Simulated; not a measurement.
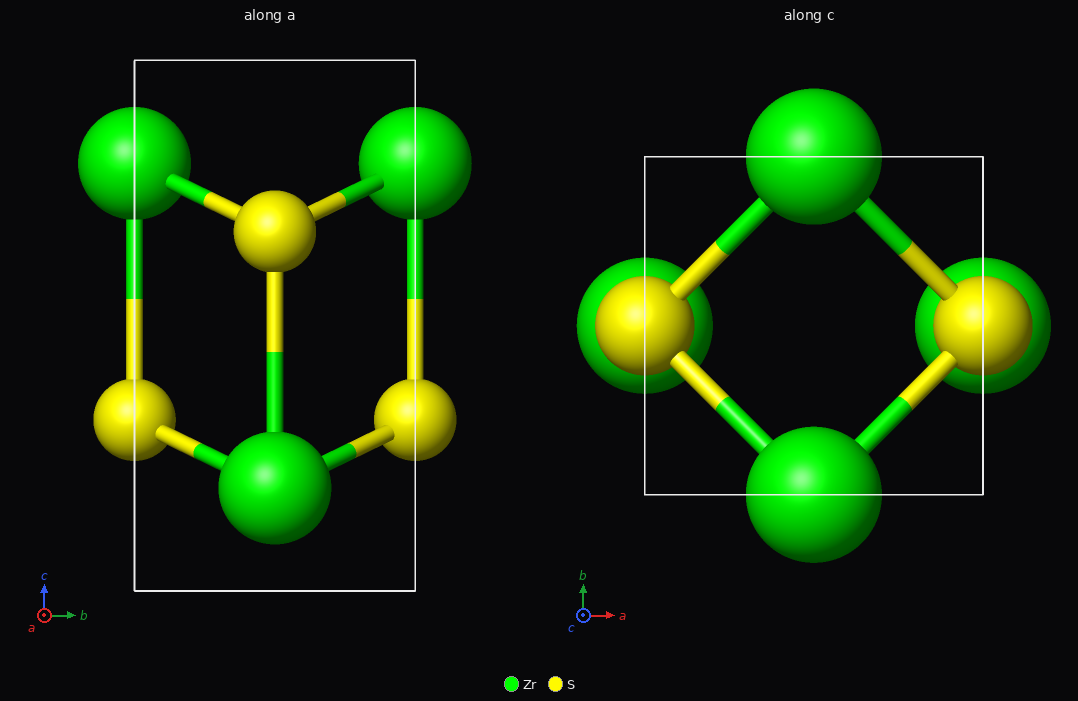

Ball-and-stick representation of a periodic structure, projected along the a axis and along the c axis. One conventional unit cell is framed, with atoms on its boundary repeated.

ZrS, space group P4/nmm (No. 129), a = 3.35 Å, b = 3.35 Å, c = 6.34 Å, α = 90.00°, β = 90.00°, γ = 90.00°.

Calculation details: DFT PBE, scalar-relativistic, plane waves, PAW; plane waves up to 420 eV, k-grid 12×12×8, Gaussian smearing of 0.1 eV, no spin polarisation.

### How large a gap does the method give, if there is one?

No gap: in this calculation bands cross the Fermi level.

### Give the pressure and its sign.

The computed pressure is 10.5 GPa (compressed: it would expand). The stress isn't hydrostatic: its largest component is 17.4 GPa in size.

The structure was taken from a structure as deposited in the Crystallography Open Database. The cell was then strained or its atoms displaced on purpose. It went into a calculation with the program.

At this level of theory the cell isn't at rest (compressed, at 11 GPa and forces up to 1.1 eV/Å), so its distances can differ from those at equilibrium, the more so the softer the solid.

Run time: the PBE single point behind this (4 atoms in its input) took 21 s on one thread (processor not recorded). Launch command: `dft run input.yaml --threads 1 --pin off --max-ram 1331MiB --backend cpu --events-out ev --progress --plain --runs-dir out`. The program was a development build.
